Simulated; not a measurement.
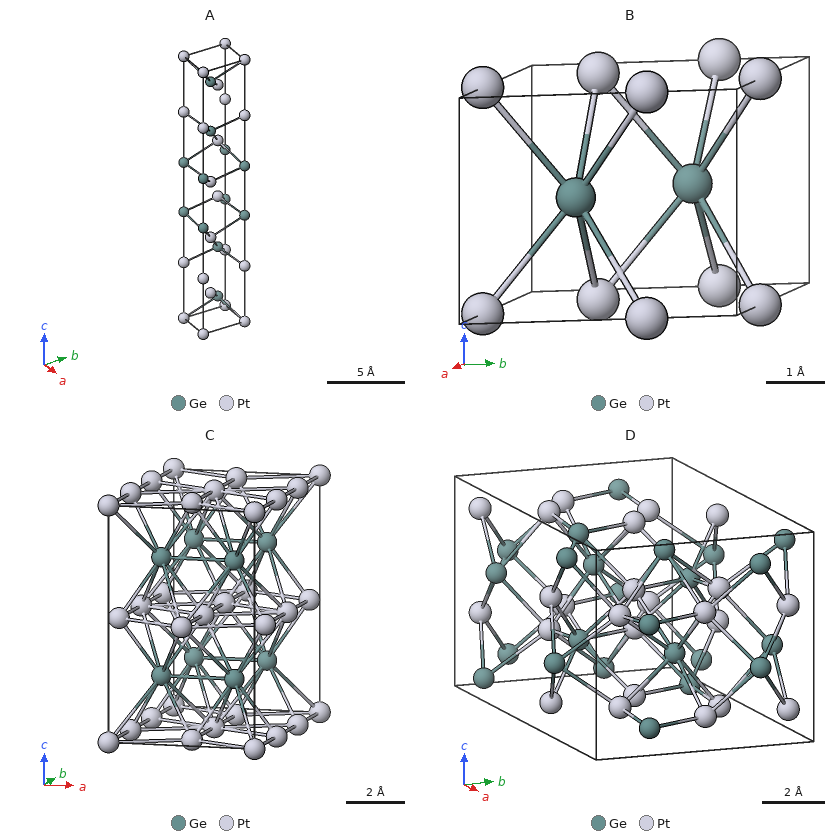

Four structures of Ge2Pt3, each relaxed to rest (conventional cells in solid outline, small ones repeated, each panel with its own scale). Method: DFT PBE, scalar-relativistic, plane waves, PAW, without spin polarisation.

### What are the structures shown?

A: 15 atoms a cell on a rhombohedral (trigonal R) lattice, R-3m; B: 5 atoms a cell on a primitive hexagonal lattice, P-62m; C: 20 atoms a cell on a face-centred orthorhombic lattice, Fmmm; D: 40 atoms a cell on a primitive orthorhombic lattice, Pnma.

### Rank them by energy, lowest first.

D, then A (+204 meV/atom), B (+247 meV/atom) and C (+412 meV/atom), energies at zero smearing.

### Collect the results in a table.

| panel | structure | E − E(lowest) (meV/atom) | volume (Å³/atom) | gap (eV) |
| --- | --- | --- | --- | --- |
| D | Pnma | 0 | 16.5 | metal |
| A | R-3m | 204 | 16.7 | metal |
| B | P-62m | 247 | 17.3 | metal |
| C | Fmmm | 412 | 17.8 | metal |

Some of these may be structure types tried for this composition rather than known phases, and the most stable form need not be among them. Gaps are taken on the k-mesh, the band path or extra points of each run.

Run times: 4 timed runs behind this (PBE cell relaxation; inputs of 5 to 40 atoms) needed 72 s to 27 min of wall time each, on 1 to 8 threads of Arm Neoverse V1 or Intel Xeon at 2.7 GHz (where recorded). Some hosts were shared, so the times are rough. The program was a development build.
